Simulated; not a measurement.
A periodic structure is given below.

Space group P6_3/mmc (No. 194). a = 2.506 Å, b = 2.506 Å, c = 6.614 Å, α = 90.00°, β = 90.00°, γ = 120.00°
```tsv
atom	site	symmetry	x	y	z
B	2c	-6m2	0.3333	0.6667	0.2500
N	2d	-6m2	0.3333	0.6667	0.7500
```

### Characterise the structure given above.

The stoichiometry is BN. The lattice is primitive hexagonal and the space group P6_3/mmc (No. 194). In the cell are 2 B, 2 N, which makes 2 formula units. The polyhedra are BN3 triangles; they share corners. Around each B lie three N in a trigonal planar arrangement at 1.45 Å. The neighbours of N are three B in a trigonal planar arrangement at 1.45 Å. The contacts within bonding distance build BN layers parallel to (001).

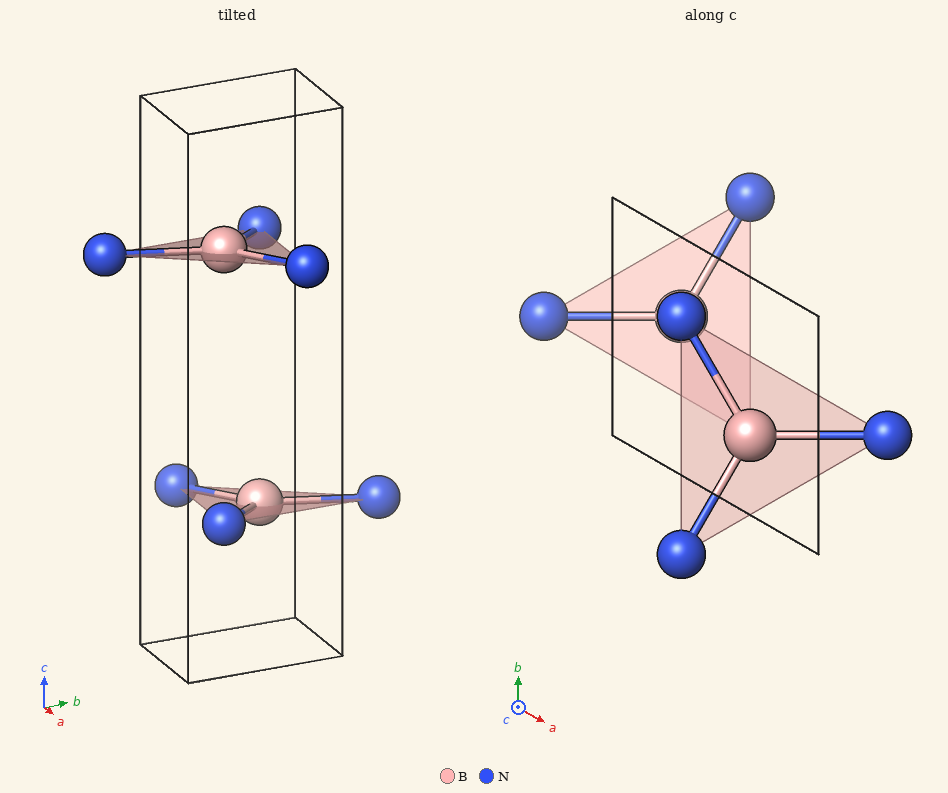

A polyhedral rendering, viewed slightly off an axis and along the c axis. Lines trace the edges of the conventional unit cell. Some atoms of the next cells are drawn as well.

Origin of the cell: a measured structure from the Crystallography Open Database. It is drawn as it came out of a relaxation with DFT PBE+D3(BJ), scalar-relativistic, plane waves, PAW.

Time and hardware: a run of the PBE+D3(BJ) cell relaxation behind this (4 atoms in its input) took 16 s of wall time on one thread of Arm Neoverse N1. The command was `dft run input.yaml --threads 1 --pin off --max-ram 2560MiB --backend cpu --events-out ev --progress --plain --runs-dir out`. The host was shared, so the time is rough. The program was a development build.
